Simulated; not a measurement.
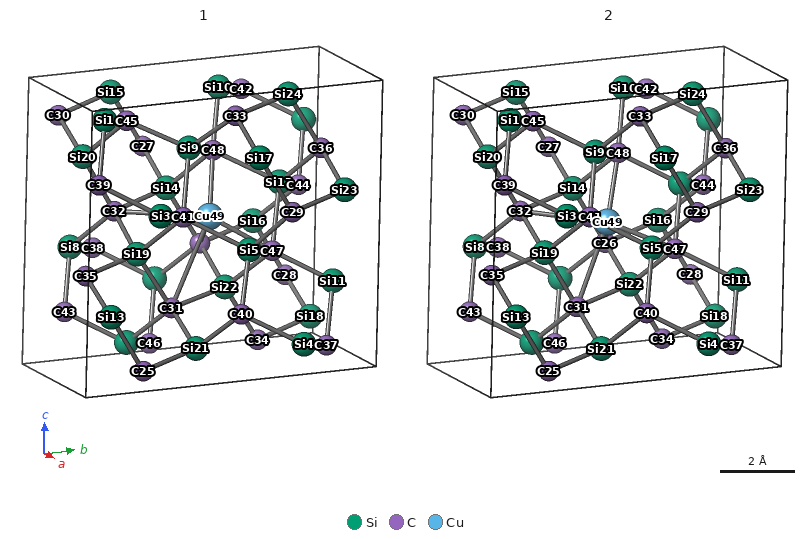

Two geometries of a defect cell of composition CuSi24C24, drawn at one scale. One is the start of a relaxation, the other its converged end. Style: ball-and-stick. Shown: the cell of the calculation (origin shifted), slightly off an axis.

These are results of an electronic-structure code, DFT PBE, scalar-relativistic, plane waves, PAW, not measurements. Settings: plane-wave cutoff 420 eV; k-point mesh 2 × 2 × 2; occupations gaussian; smearing width 0.01 eV; mesh shifted by (0.5, 0.5, 0.5); collinear spin; atoms relaxed in a fixed cell; force threshold 0.025 eV/Å; at most 45 steps.

Question: Which one is relaxed?

Answer: Structure 1 is the relaxed one. Case: Cu interstitial, charge +0, atoms relaxed at the host's cell. Over 6 geometry steps the energy falls by 1.463 eV per cell of the calculation. The largest force component goes from 3 to 0.0037 eV/Å. The atom that moves furthest is the Cu atom (0.30 Å along [1 1 1]). Largest moves by element: Cu 0.30 Å, Si 0.13 Å, C 0.08 Å. The lattice vectors keep their values. Near-neighbour distances that change, for instance: Cu–Si 2.076 → 2.330 Å, C–Cu 2.458 → 2.707 Å, C–Si 1.893 → 2.008 Å, C–Si 1.907 → 1.978 Å. Bond angles that change, for instance: C–Cu–C 102.9° → 112.3°, Si–C–Cu 64.6° → 72.8°, C–Si–C 109.4° → 116.1°. The program noted that the starting moments weren't kept. Cost: 2.7 min on 4 threads of Arm Neoverse V1, with other jobs on the host, peak memory 1.7 GiB.

Limits of the set-up: the k-point mesh is coarse for a cell with partly filled bands; the periodic images lie only 8.0 Å apart, so the values are limited by the cell's size.
